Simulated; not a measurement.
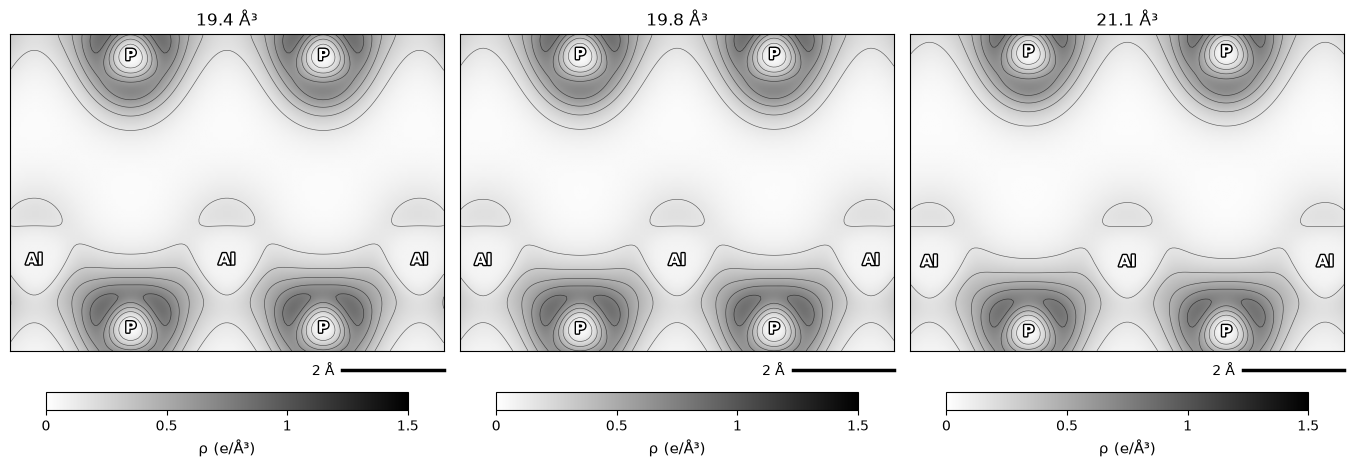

AlP. The valence charge density (pseudo) of cells scaled evenly to different volumes (given per atom above each panel), on the (011̄) plane of each (indices in the axes of the cell below), at one length scale and on one colour scale.

These are results of Kohn-Sham DFT of a periodic cell, PBEsol, built-in PAW, not measurements.

In a PAW calculation such maps are meaningful between the atoms, not at the nuclei.

The largest cell:

```xyz
2
Lattice="0.0000 2.7790 2.7790 2.7790 0.0000 2.7790 2.7790 2.7790 0.0000" Properties=species:S:1:pos:R:3 pbc="T T T"
P     4.1684    4.1684    4.1684
Al    0.0000    0.0000    0.0000
```

| volume (Å³/atom) | Al–P contact in the plane (Å) | ρ at its midpoint (e/Å³) | pressure (GPa) | gap on the mesh (eV) | 
| --- | --- | --- | --- | --- |
| 19.44 | 2.328 | 0.540 | 5.0 | 1.35 | 
| 19.84 | 2.345 | 0.529 | 2.9 | 1.39 | 
| 20.25 | 2.360 | ? | ? | ? | 
| 21.06 | 2.391 | 0.497 | −2.3 | 1.51 | 
| 21.46 | 2.407 | 0.487 | −3.7 | 1.54 | 

> What values belong in the row with question marks?

Over the known rows ln ρ falls by 1.32 per Å of Al–P distance (a least-squares line), which gives 0.518 e/Å³ at 2.360 Å; the calculation gives 0.518 e/Å³. For the pressure, a straight line in volume between the neighbouring rows gives 1.2 GPa; the calculation gives 1.0. For the gap on the mesh, a straight line in volume between the neighbouring rows gives 1.43 eV; the calculation gives 1.43.

Time and hardware: 5 timed runs behind this (PBEsol single point; inputs of 2 atoms) took 1.1 to 1.5 s of wall time each (median 1.3 s), on 2 threads of AMD EPYC 7R43 (Zen 3). Launch command: `dft run input.yaml --threads 2 --pin off --max-ram 5632MiB --backend cpu --events-out ev --progress --plain --runs-dir out`. The hosts were shared with other jobs. The program was a development build.
